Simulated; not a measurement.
## LaPd$_{3}$: an electron-density study

Space group Pm-3m; the calculation finds a residual pressure of about −2 GPa at this fixed cell.

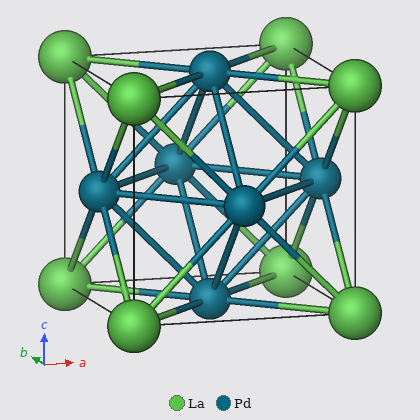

The conventional cell.

```
La Pd
1.0
     4.22800    0.00000    0.00000
     0.00000    4.22800    0.00000
     0.00000    0.00000    4.22800
La Pd
1 3
Direct
  0.00000 0.00000 0.00000
  0.00000 0.50000 0.50000
  0.50000 0.00000 0.50000
  0.50000 0.50000 0.00000
```

The calculation used an electronic-structure code, DFT r2SCAN, scalar-relativistic, plane waves, PAW.

Core electrons are frozen (PAW), so the maps are meaningful between the atoms, not at the nuclei.

## 1. Bonding charge

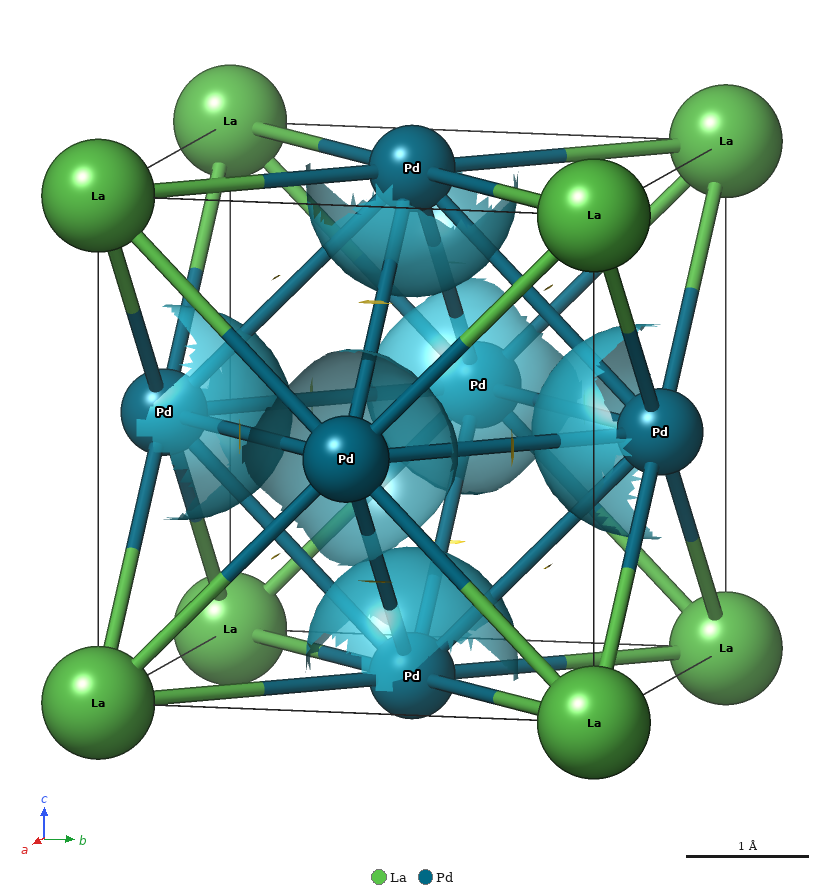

Density of the crystal less the sum of free-atom densities: yellow surfaces at +0.04 and cyan ones at −0.04 e/Å³, in the conventional cell seen slightly off an axis (the regions close to the nuclei are left out). Cores are masked to 1.0 Å (La) and 0.9 Å (Pd).

> Describe the bonding charge.

La–Pd (2.99 Å): Δρ is +0.02 e/Å³ at the midpoint.
Pd–Pd (2.99 Å): Δρ is +0.04 e/Å³ at the midpoint.
Over the whole cell, outside the masked cores, the largest gain, 0.04 e/Å³, lies 1.5 Å from a palladium nucleus, and the largest loss lies at the edge of the masked core of Pd.
In all about 0.30 e an atom is rearranged against the free atoms.
Bader charges: La +1.49 and Pd −0.50 e. Among metals such charges hang on how the charge between the atoms is shared out.

## 2. States by energy

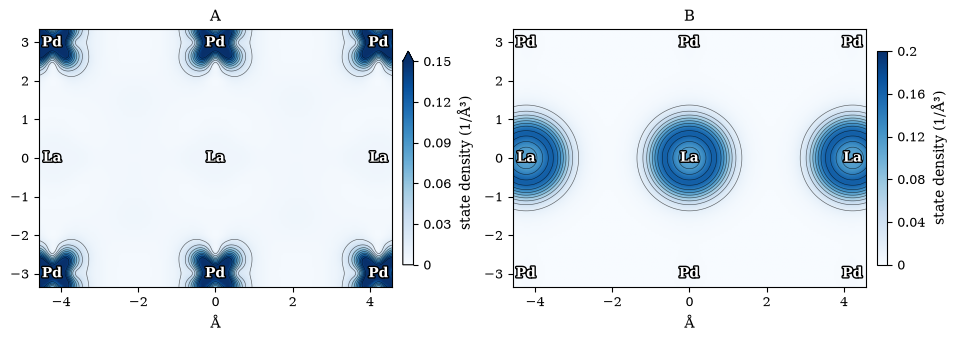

LaPd$_{3}$: densities of the states in two energy windows, on the (101) plane of the conventional cell.

> Match the panels to the energy ranges (zero at the Fermi level): −16.6 to −16.1 eV and −1.2 to 0.0 eV.

Panel A: −1.2 to 0.0 eV, the filled states just under the Fermi level, mainly Pd 4d (80 %) and La 5d (10 %).
Panel B: −16.6 to −16.1 eV, a separate group of bands (semicore or deep states), mainly La 5p (over 95 %).
The characters are Löwdin shares on a minimal set of atomic orbitals.

## 3. Moving an atom

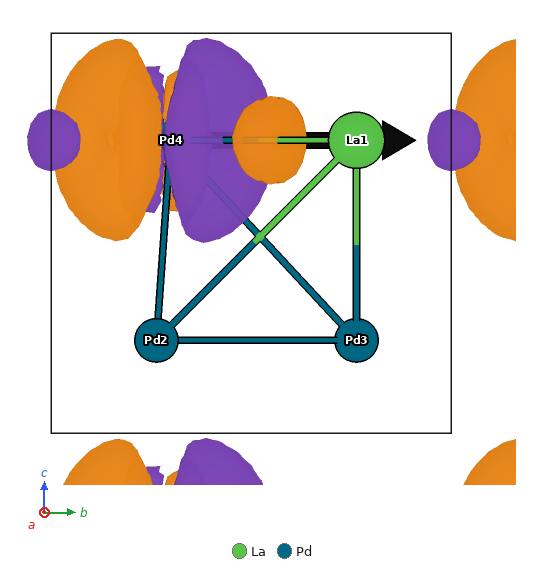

Pd4 was moved by 0.15 Å along [0 1 0] in the axes of the cell drawn (arrow, not to scale). Change of the density less the rigid motion of the neutral atom's own density: orange surfaces at +0.01 and purple ones at −0.01 e/Å³, in the cell of the calculation (origin moved) seen along the a axis.

> Describe the electronic response.

About 0.14 e is rearranged in the cell. Outside the cores the largest gain lies at the edge of the masked core of Pd, and the largest loss lies there too, on other sides.

> How much does the computed force on the atom change?

The force on it changes by 0.71 eV/Å along the move, against it: a stiffness of about 4.7 eV/Å² for this sublattice shift.

## 4. Taking out a sublattice

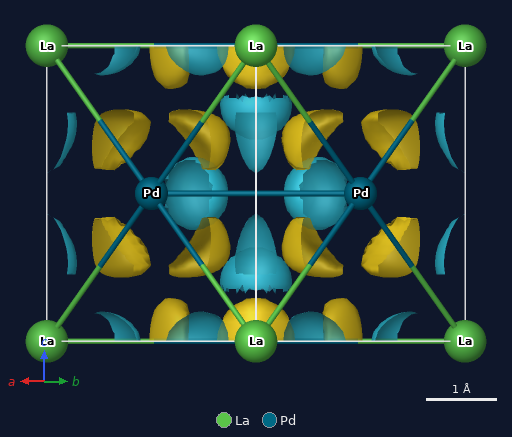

*Density of the crystal less the densities of its La sublattice and of the rest (Pd), each computed alone with the atoms in place (the rest without spin, the La sublattice without): yellow surfaces at +0.02 and cyan ones at −0.02 e/Å³, in the conventional cell seen along [110] (the regions close to the nuclei are left out). Cores are masked to 1.0 Å (La) and 0.9 Å (Pd).*

> Which way does charge flow, and where does it go?

Over the whole cell, outside the masked cores, the largest gain, 0.03 e/Å³, lies 1.2 Å from a palladium nucleus and 1.7 Å from a lanthanum one, and the largest loss lies at the edge of the masked core of Pd.
- About 0.6 e is rearranged for each La atom.
- By Bader's partition La carries +1.49 e, so it gives electrons to the rest. Among metals such charges hang on how the charge between the atoms is shared out.

> What is E(crystal) − E(La sublattice) − E(rest) for each La atom?

E(crystal) − E(La sublattice) − E(rest) is −8.0 eV for each La atom (negative: bound). The references are the frozen sublattices, not the elements, so this isn't a formation energy. A moment in a sublattice run without spin would make it less negative.

Cost: 5 timed runs behind this took 6.5 to 93 s of wall time each (median 13 s), on one thread of Arm Neoverse V2. Launch command: `dft run input.yaml --threads 1 --pin off --max-ram 2560MiB --backend cpu --events-out ev --progress --plain --runs-dir out`. The hosts were shared, and the program was a development build.
